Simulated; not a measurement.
# Geometry relaxation of Al15GaO24 (part 3 of 3)

Al15GaO24 (defect cell, 40 atoms in the cell); DFT PBEsol, scalar-relativistic, plane waves, PAW, no spin polarisation; cutoff 420 eV, 2×2×2 k-mesh, Gaussian smearing of 0.01 eV. The structure derives from a Materials Project entry. It belongs to a series of runs on one base structure; here: Ga on a Al site (c), charge +0, atoms relaxed at the host's cell.

**Trajectory as extended XYZ, continued**
```
40
Lattice="0.0000 5.5124 4.3383 -4.7739 -2.7562 4.3383 4.7739 -2.7562 4.3383" Properties=species:S:1:pos:R:3:forces:R:3 step=3 energy=-25130.99019
Ga    0.0000    0.0000    1.8847    0.0000   0.0000  -0.1734
Al    0.0024   -2.7572    6.2619   -0.0335   0.0054  -0.0342
Al   -2.3890    1.3765    6.2619    0.0215   0.0263  -0.0342
Al    2.3866    1.3806    6.2619    0.0121  -0.0318  -0.0342
Al    0.0000    0.0000    4.5830    0.0000   0.0000  -0.0629
Al    0.0014   -2.7417    8.9138    0.0291   0.0323  -0.0373
Al   -2.3750    1.3696    8.9138    0.0134  -0.0413  -0.0373
Al    2.3737    1.3720    8.9138   -0.0425   0.0090  -0.0373
Al    0.0000    0.0000    8.4334    0.0000   0.0000   0.0243
Al   -0.0010    2.7525    4.0937   -0.0196  -0.0021  -0.0143
Al    2.3842   -1.3754    4.0937    0.0079   0.0180  -0.0143
Al   -2.3832   -1.3771    4.0937    0.0116  -0.0159  -0.0143
Al    0.0000    0.0000   11.0913    0.0000   0.0000  -0.0233
Al   -0.0031    2.7426    6.7526   -0.0083  -0.0016   0.0124
Al    2.3767   -1.3686    6.7526    0.0028   0.0080   0.0124
Al   -2.3736   -1.3740    6.7526    0.0055  -0.0064   0.0124
O     0.9257    1.3714    7.5891    0.0319   0.0057   0.0440
O    -3.8475    1.3787    7.5962   -0.0168   0.0246   0.0195
O    -1.4579   -2.7559    7.5884   -0.0026   0.0184  -0.0202
O    -1.4860    0.0207    3.2831   -0.0210  -0.0289   0.0493
O    -0.7314    1.4855    5.4242    0.0145  -0.0283   0.0345
O    -0.7320   -1.2584    9.7599   -0.0074   0.0110   0.0014
O    -3.0580   -2.6430    5.4117   -0.0043   0.0203  -0.0177
O     1.6624   -2.6456    5.4272    0.0199  -0.0269   0.0417
O     0.7248   -1.4874    7.5891   -0.0110  -0.0305   0.0440
O     0.7609    1.2765    3.2831   -0.0146   0.0326   0.0493
O     3.1177    2.6427    7.5962    0.0297   0.0023   0.0195
O    -1.6577    2.6405    7.5884    0.0172  -0.0070  -0.0202
O    -1.6505    0.1160    7.5891   -0.0209   0.0247   0.0440
O     3.1156    0.1154    7.5884   -0.0146  -0.0114  -0.0202
O     0.7251   -1.2972    3.2831    0.0355  -0.0037   0.0493
O     0.7297   -4.0214    7.5962   -0.0129  -0.0268   0.0195
O     1.6522   -0.1094    5.4242   -0.0318   0.0016   0.0345
O    -3.1224   -0.1169    5.4272   -0.0333  -0.0038   0.0417
O    -0.7238    1.2631    9.7599    0.0132   0.0009   0.0014
O    -0.7599    3.9698    5.4117    0.0198  -0.0064  -0.0177
O    -0.9208   -1.3761    5.4242    0.0172   0.0267   0.0345
O     3.8179   -1.3269    5.4117   -0.0155  -0.0139  -0.0177
O     1.4600    2.7625    5.4272    0.0134   0.0307   0.0417
O     1.4558   -0.0047    9.7599   -0.0058  -0.0119   0.0014
40
Lattice="0.0000 5.5124 4.3383 -4.7739 -2.7562 4.3383 4.7739 -2.7562 4.3383" Properties=species:S:1:pos:R:3:forces:R:3 step=4 energy=-25130.95686 accepted=F
Ga    0.0000    0.0000    1.8216    0.0000   0.0000   0.2096
Al   -0.0069   -2.7536    6.2539    0.0779   0.0815   0.0777
Al   -2.3812    1.3828    6.2539    0.0316  -0.1082   0.0777
Al    2.3881    1.3708    6.2539   -0.1095   0.0267   0.0777
Al    0.0000    0.0000    4.5372    0.0000   0.0000   0.3567
Al    0.0041   -2.7374    8.9084    0.0482  -0.0133   0.0346
Al   -2.3727    1.3651    8.9084   -0.0356  -0.0351   0.0346
Al    2.3686    1.3722    8.9084   -0.0126   0.0484   0.0346
Al    0.0000    0.0000    8.4382    0.0000   0.0000  -0.0666
Al   -0.0070    2.7508    4.0908    0.0366  -0.0379   0.0654
Al    2.3857   -1.3693    4.0908   -0.0511  -0.0127   0.0654
Al   -2.3787   -1.3814    4.0908    0.0145   0.0506   0.0654
Al    0.0000    0.0000   11.0840    0.0000   0.0000   0.1627
Al    0.0051    2.7463    6.7630    0.0498  -0.0630  -0.1241
Al    2.3758   -1.3776    6.7630   -0.0795  -0.0116  -0.1241
Al   -2.3809   -1.3688    6.7630    0.0297   0.0747  -0.1241
O     0.9322    1.3784    7.6071   -0.0616  -0.0298  -0.0423
O    -3.8506    1.3887    7.6074    0.0242  -0.0733  -0.0296
O    -1.4600   -2.7445    7.5870   -0.0118  -0.0831   0.0438
O    -1.4730    0.0039    3.2678   -0.2510   0.0573   0.0841
O    -0.7182    1.4685    5.4342   -0.0951   0.1569  -0.1225
O    -0.7313   -1.2589    9.7644   -0.0169   0.0092  -0.0216
O    -3.0413   -2.6388    5.4099   -0.0891  -0.0375  -0.0618
O     1.6686   -2.6515    5.4448   -0.0698   0.0225  -0.1246
O     0.7276   -1.4965    7.6071    0.0050   0.0683  -0.0423
O     0.7399    1.2737    3.2678    0.1751   0.1888   0.0841
O     3.1279    2.6404    7.6074   -0.0756   0.0157  -0.0296
O    -1.6468    2.6367    7.5870   -0.0661   0.0518   0.0438
O    -1.6598    0.1181    7.6071    0.0566  -0.0385  -0.0423
O     3.1068    0.1078    7.5870    0.0779   0.0314   0.0438
O     0.7331   -1.2776    3.2678    0.0759  -0.2460   0.0841
O     0.7227   -4.0291    7.6074    0.0514   0.0576  -0.0296
O     1.6308   -0.1123    5.4342    0.1834   0.0039  -0.1225
O    -3.1306   -0.1193    5.4448    0.0544   0.0492  -0.1246
O    -0.7246    1.2628    9.7644    0.0164   0.0100  -0.0216
O    -0.7646    3.9532    5.4099    0.0121   0.0960  -0.0618
O    -0.9127   -1.3562    5.4342   -0.0883  -0.1608  -0.1225
O     3.8059   -1.3145    5.4099    0.0771  -0.0584  -0.0618
O     1.4619    2.7708    5.4448    0.0154  -0.0717  -0.1246
O     1.4559   -0.0039    9.7644    0.0005  -0.0193  -0.0216
40
Lattice="0.0000 5.5124 4.3383 -4.7739 -2.7562 4.3383 4.7739 -2.7562 4.3383" Properties=species:S:1:pos:R:3:forces:R:3 step=5 energy=-25130.99485
Ga    0.0000    0.0000    1.8649    0.0000   0.0000   0.0071
Al   -0.0013   -2.7554    6.2595    0.0010  -0.0100   0.0052
Al   -2.3856    1.3788    6.2595   -0.0091   0.0041   0.0052
Al    2.3869    1.3766    6.2595    0.0081   0.0059   0.0052
Al    0.0000    0.0000    4.5733    0.0000   0.0000  -0.0113
Al    0.0042   -2.7388    8.9109    0.0011  -0.0109  -0.0016
Al   -2.3740    1.3657    8.9109   -0.0100   0.0045  -0.0016
Al    2.3697    1.3731    8.9109    0.0089   0.0064  -0.0016
Al    0.0000    0.0000    8.4364    0.0000   0.0000   0.0071
Al   -0.0034    2.7517    4.0928    0.0004   0.0130  -0.0024
Al    2.3848   -1.3729    4.0928    0.0111  -0.0068  -0.0024
Al   -2.3814   -1.3788    4.0928   -0.0115  -0.0062  -0.0024
Al    0.0000    0.0000   11.0913    0.0000   0.0000   0.0153
Al    0.0006    2.7423    6.7544   -0.0070   0.0140  -0.0050
Al    2.3746   -1.3716    6.7544    0.0156  -0.0010  -0.0050
Al   -2.3752   -1.3706    6.7544   -0.0086  -0.0130  -0.0050
O     0.9282    1.3721    7.5949   -0.0070  -0.0032  -0.0013
O    -3.8484    1.3806    7.5993    0.0036   0.0013  -0.0038
O    -1.4591   -2.7532    7.5862   -0.0047   0.0063   0.0013
O    -1.4858    0.0185    3.2838   -0.0044  -0.0049   0.0012
O    -0.7276    1.4831    5.4271   -0.0017  -0.0066   0.0002
O    -0.7327   -1.2579    9.7606   -0.0017  -0.0003  -0.0055
O    -3.0562   -2.6423    5.4076    0.0117   0.0065   0.0068
O     1.6638   -2.6481    5.4333   -0.0050   0.0051  -0.0010
O     0.7242   -1.4900    7.5949    0.0007   0.0077  -0.0013
O     0.7589    1.2775    3.2838   -0.0021   0.0062   0.0012
O     3.1198    2.6425    7.5993   -0.0007  -0.0038  -0.0038
O    -1.6548    2.6402    7.5862    0.0078   0.0009   0.0013
O    -1.6524    0.1178    7.5949    0.0063  -0.0045  -0.0013
O     3.1139    0.1130    7.5862   -0.0031  -0.0072   0.0013
O     0.7269   -1.2960    3.2838    0.0064  -0.0013   0.0012
O     0.7285   -4.0231    7.5993   -0.0029   0.0025  -0.0038
O     1.6482   -0.1114    5.4271   -0.0048   0.0048   0.0002
O    -3.1252   -0.1168    5.4333    0.0069   0.0018  -0.0010
O    -0.7231    1.2635    9.7606    0.0006   0.0016  -0.0055
O    -0.7602    3.9679    5.4076   -0.0002  -0.0133   0.0068
O    -0.9206   -1.3717    5.4271    0.0066   0.0018   0.0002
O     3.8164   -1.3256    5.4076   -0.0115   0.0068   0.0068
O     1.4614    2.7649    5.4333   -0.0019  -0.0069  -0.0010
O     1.4557   -0.0055    9.7606    0.0011  -0.0013  -0.0055
```

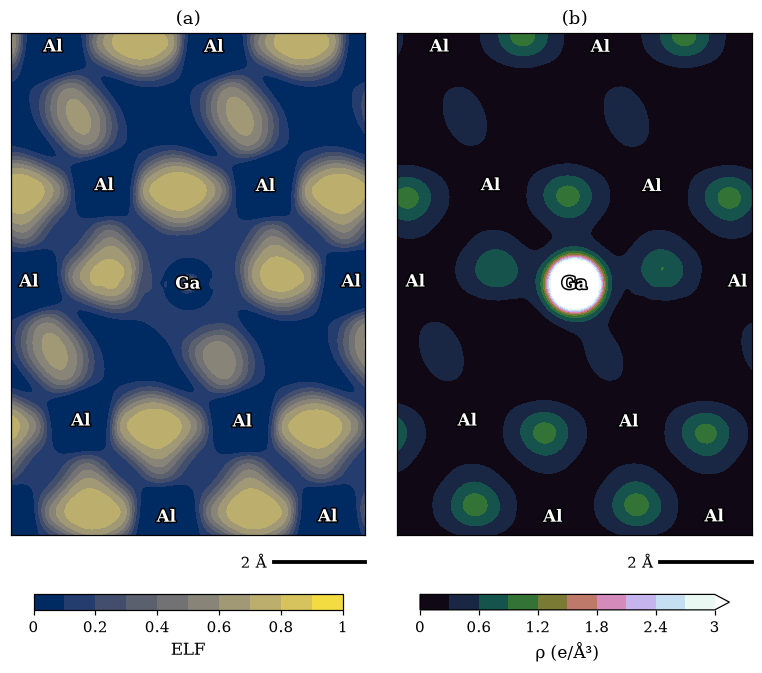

**Figure 1.** (a) electron localisation function; (b) valence electron density on the (011̄) plane of the calculation cell. The section cuts through Ga and Al sites. Away from the nuclei the density in this plane falls to 0.03 e/Å³ at its lowest. In a PAW calculation such maps are meaningful between the atoms, not at the nuclei.

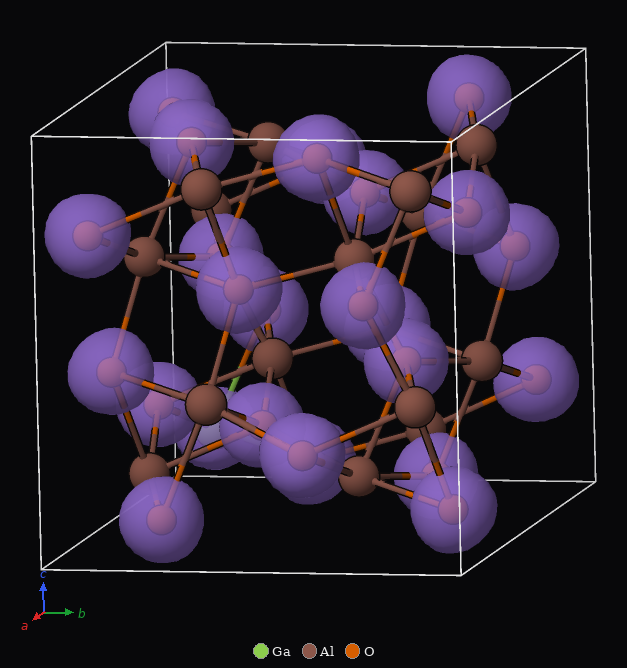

**Figure 2.** Isosurface of the valence pseudo-density at 1.5 e/Å³ (purple), seen slightly off an axis. Sticks mark near contacts. The outline is the calculation cell. At this value the density breaks into separate islands; it holds about 50 % of the electrons treated as valence (semicore included). It is pinched off along the Al–O (1.85 Å), Ga–O (1.90 Å), Al–O (1.94 Å) and Al–O (1.99 Å) contacts. On the grid the lowest density along these lines, outside the cores, is 0.53 e/Å³ (Al–O, 1.85 Å), 0.72 e/Å³ (Ga–O, 1.90 Å), 0.43 e/Å³ (Al–O, 1.94 Å) and 0.4 e/Å³ (Al–O, 1.99 Å).

This output came from the following input.

**The input**
```yaml
crystal:
  lattice:
    - [0.0, 5.5123800749, 4.3382851433]
    - [-4.7738611801, -2.7561900374, 4.3382851433]
    - [4.7738611801, -2.7561900374, 4.3382851433]
  atoms:
    - { symbol: Ga, position: [0.1479209716, 0.1479209716, 0.1479209716] }
    - { symbol: Al, position: [0.1479209716, 0.6479209716, 0.6479209716] }
    - { symbol: Al, position: [0.6479209716, 0.6479209716, 0.1479209716] }
    - { symbol: Al, position: [0.6479209716, 0.1479209716, 0.6479209716] }
    - { symbol: Al, position: [0.3520790284, 0.3520790284, 0.3520790284] }
    - { symbol: Al, position: [0.3520790284, 0.8520790284, 0.8520790284] }
    - { symbol: Al, position: [0.8520790284, 0.8520790284, 0.3520790284] }
    - { symbol: Al, position: [0.8520790284, 0.3520790284, 0.8520790284] }
    - { symbol: Al, position: [0.6479209716, 0.6479209716, 0.6479209716] }
    - { symbol: Al, position: [0.6479209716, 0.1479209716, 0.1479209716] }
    - { symbol: Al, position: [0.1479209716, 0.1479209716, 0.6479209716] }
    - { symbol: Al, position: [0.1479209716, 0.6479209716, 0.1479209716] }
    - { symbol: Al, position: [0.8520790284, 0.8520790284, 0.8520790284] }
    - { symbol: Al, position: [0.8520790284, 0.3520790284, 0.3520790284] }
    - { symbol: Al, position: [0.3520790284, 0.3520790284, 0.8520790284] }
    - { symbol: Al, position: [0.3520790284, 0.8520790284, 0.3520790284] }
    - { symbol: O, position: [0.75, 0.4029299274, 0.5970700726] }
    - { symbol: O, position: [0.75, 0.9029299274, 0.0970700726] }
    - { symbol: O, position: [0.25, 0.9029299274, 0.5970700726] }
    - { symbol: O, position: [0.25, 0.4029299274, 0.0970700726] }
    - { symbol: O, position: [0.5970700726, 0.4029299274, 0.25] }
    - { symbol: O, position: [0.5970700726, 0.9029299274, 0.75] }
    - { symbol: O, position: [0.0970700726, 0.9029299274, 0.25] }
    - { symbol: O, position: [0.0970700726, 0.4029299274, 0.75] }
    - { symbol: O, position: [0.4029299274, 0.5970700726, 0.75] }
    - { symbol: O, position: [0.4029299274, 0.0970700726, 0.25] }
    - { symbol: O, position: [0.9029299274, 0.0970700726, 0.75] }
    - { symbol: O, position: [0.9029299274, 0.5970700726, 0.25] }
    - { symbol: O, position: [0.5970700726, 0.75, 0.4029299274] }
    - { symbol: O, position: [0.5970700726, 0.25, 0.9029299274] }
    - { symbol: O, position: [0.0970700726, 0.25, 0.4029299274] }
    - { symbol: O, position: [0.0970700726, 0.75, 0.9029299274] }
    - { symbol: O, position: [0.4029299274, 0.25, 0.5970700726] }
    - { symbol: O, position: [0.4029299274, 0.75, 0.0970700726] }
    - { symbol: O, position: [0.9029299274, 0.75, 0.5970700726] }
    - { symbol: O, position: [0.9029299274, 0.25, 0.0970700726] }
    - { symbol: O, position: [0.25, 0.5970700726, 0.4029299274] }
    - { symbol: O, position: [0.25, 0.0970700726, 0.9029299274] }
    - { symbol: O, position: [0.75, 0.0970700726, 0.4029299274] }
    - { symbol: O, position: [0.75, 0.5970700726, 0.9029299274] }
  host:
    lattice:
      - [2.3869305901, 1.3780950187, 4.3382851433]
      - [-2.3869305901, 1.3780950187, 4.3382851433]
      - [0.0, -2.7561900374, 4.3382851433]
    atoms:
      - { symbol: Al, position: [0.1479209716, 0.1479209716, 0.1479209716] }
      - { symbol: Al, position: [0.3520790284, 0.3520790284, 0.3520790284] }
      - { symbol: Al, position: [0.6479209716, 0.6479209716, 0.6479209716] }
      - { symbol: Al, position: [0.8520790284, 0.8520790284, 0.8520790284] }
      - { symbol: O, position: [0.9441401452, 0.5558598548, 0.25] }
      - { symbol: O, position: [0.4441401452, 0.75, 0.0558598548] }
      - { symbol: O, position: [0.5558598548, 0.25, 0.9441401452] }
      - { symbol: O, position: [0.25, 0.9441401452, 0.5558598548] }
      - { symbol: O, position: [0.75, 0.0558598548, 0.4441401452] }
      - { symbol: O, position: [0.0558598548, 0.4441401452, 0.75] }
basis:
  ecutwfc: 420
  xc_grid: 2
kpoints:
  mp_grid: { grid: [2, 2, 2], shift: [0.5, 0.5, 0.5] }
hamiltonian:
  xc: pbesol
scf:
  occupations: { method: gaussian, width: 0.01 }
output:
  forces: true
  stress: false
  eigenvalues: true
  charged_corrections:
    defect_position: [0.14792097, 0.14792097, 0.14792097]
    epsilon: [[9.717, 0.0, 0.0], [0.0, 9.717, 0.0], [0.0, 0.0, 11.8055]]
  write_density: true
  write_potential: true
  elf: true
  volumetric_format: npy
relax:
  adjacent_minimum: "off"
  f_tol: 0.025
  max_steps: 45
```

Run as:
```bash
dft run input.yaml --threads 4 --pin off --max-ram 10240MiB --backend cpu --events-out ev --progress --plain --runs-dir out
```

**Key numbers**

| quantity | value |
| --- | --- |
| outcome | converged |
| electrons treated | 202 |
| free energy | −25130.9949 eV |
| Fermi energy | 11.013 eV |
| gap on the k-point mesh | 6.68 eV |
| final volume | 342.49 Å³ |
| largest force (length of the vector) at the end | 0.016 eV/Å |
| hardware | 4 threads of Arm Neoverse V2, 24 GiB of memory available, shared host |
| wall time | 25 s (CPU time 96 s) |
| peak memory | 0.76 GiB |
